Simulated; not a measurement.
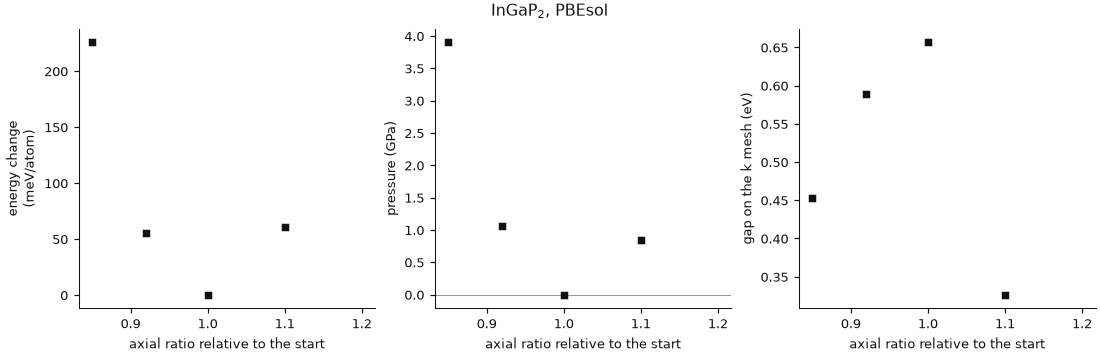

The figure shows the energy change, pressure and gap on the k mesh against relative axial ratio for InGaP₂, space group R3m (No. 160).

Starting cell:
```
CELL_PARAMETERS angstrom
1.99950 1.15441 6.56187
-1.99950 1.15441 6.56187
0.00000 -2.30882 6.56187
ATOMIC_POSITIONS crystal
In 0.50071 0.50071 0.50071
Ga 0.00006 0.00006 0.00006
P 0.11936 0.11936 0.11936
P 0.62986 0.62986 0.62986
```

Method: deformation of a crystal at fixed volume, lengths along the axis scaled against those across it, fractional coordinates fixed, by plane-wave density functional theory with PAW datasets, free energies less that of the undisturbed cell, pressure positive in compression; scalar-relativistic. Level: PBEsol, no spin polarisation.

- wave cutoff: 420 eV
- k mesh: 12×12×12
- occupations: Gaussian
- smearing width: 0.05 eV
- k shift: (0, 0, 0) (mesh steps)
- start: relaxed
- path: axial
- axis direction: (0, 0, 1) (Cartesian unit vector)

The point at relative axial ratio 1.20 is left out of the plot. What does the calculation give there?

```json
{"axial ratio relative to the start": "1.20", "energy change (meV/atom)": "205", "pressure (GPa)": "3.169", "gap on the k mesh (eV)": "0.000"}
```

Caveats: gap closes along the scan on a mesh chosen for the insulator; the atomic fractions, and in a volume scan the shape, are frozen while scaling, which makes layered, chain and framework solids too stiff.

Cost: 5 of the runs behind this (PBEsol single point; inputs of 4 atoms) took 70 s to 1.7 min of wall time each (median 75 s), on one thread of Intel Xeon at 2.5 GHz (Skylake/Cascade Lake). Launch command: `dft run input.yaml --threads 1 --pin off --max-ram 2560MiB --backend cpu --events-out ev --progress --plain --runs-dir out`. The hosts were shared, so the times are rough. The program was a development build.
